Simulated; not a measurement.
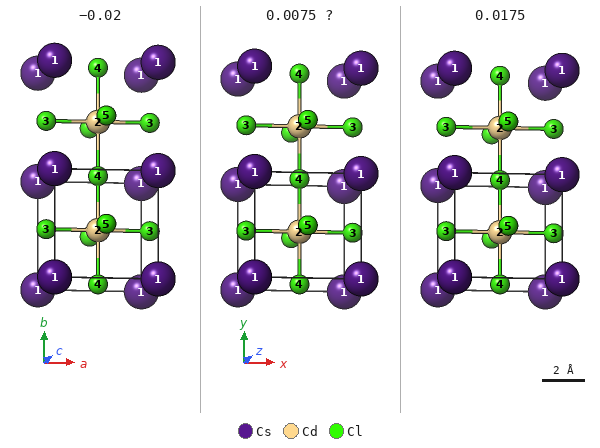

Energy scan for solid CsCdCl3 (Pm-3m), in which the cell is strained along x and oppositely along y, with the atoms kept at their fractional coordinates. x, y and z are the Cartesian axes of the input. A ball-and-stick model of the cell of the calculation, repeated 1 × 2 × 1 with one cell outlined, seen along the c axis, with a slight tilt.

Theory: DFT LDA, scalar-relativistic, plane waves, PAW. Set-up: plane-wave cutoff 420 eV; k-point mesh 6 × 6 × 6; occupations gaussian; smearing width 0.05 eV; no spin polarisation. Energies (free energies at the smearing named) are counted from the cell as listed in its source, which wasn't relaxed.

| strain | E − E(ref) (meV/atom) |
| --- | --- |
| −0.0200 | 2.70 |
| −0.0100 | 0.67 |
| 0.0000 | 0.00 |
| 0.0025 | 0.04 |
| 0.0050 | 0.17 |
| 0.0075 | ? |
| 0.0125 | 1.05 |
| 0.0150 | 1.52 |
| 0.0175 | 2.06 |

Question: One row is withheld. What is its energy?

Answer: A straight line between the two neighbours gives 0.46 meV/atom. A cubic through the four nearest rows (0.0025, 0.0050, 0.0125, 0.0150) gives, with Lagrange weights, (−0.3000)(0.04) + (1.0000)(0.17) + (0.5000)(1.05) + (−0.2000)(1.52) = 0.38 meV/atom. The calculation gives 0.38 meV/atom, so the cubic is right to the digits shown and the straight line 0.08 meV/atom too high, as the curve bends upwards here.

The whole profile:

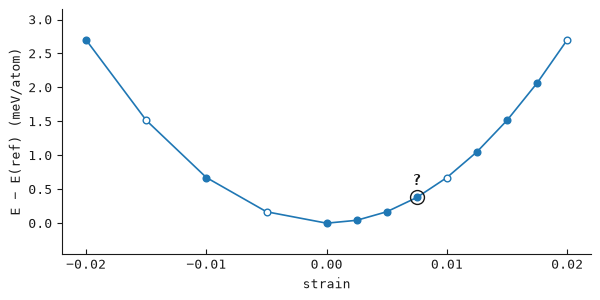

Run times: 8 of the runs behind this (LDA single point; inputs of 5 atoms) took 5.4 to 19 s of wall time each (median 13 s), on one thread of Arm Neoverse V1 or Arm Neoverse V2. Launch command: `dft run input.yaml --threads 1 --pin off --max-ram 2560MiB --backend cpu --events-out ev --progress --plain --runs-dir out`. The hosts were shared with other jobs. The program was a development build.
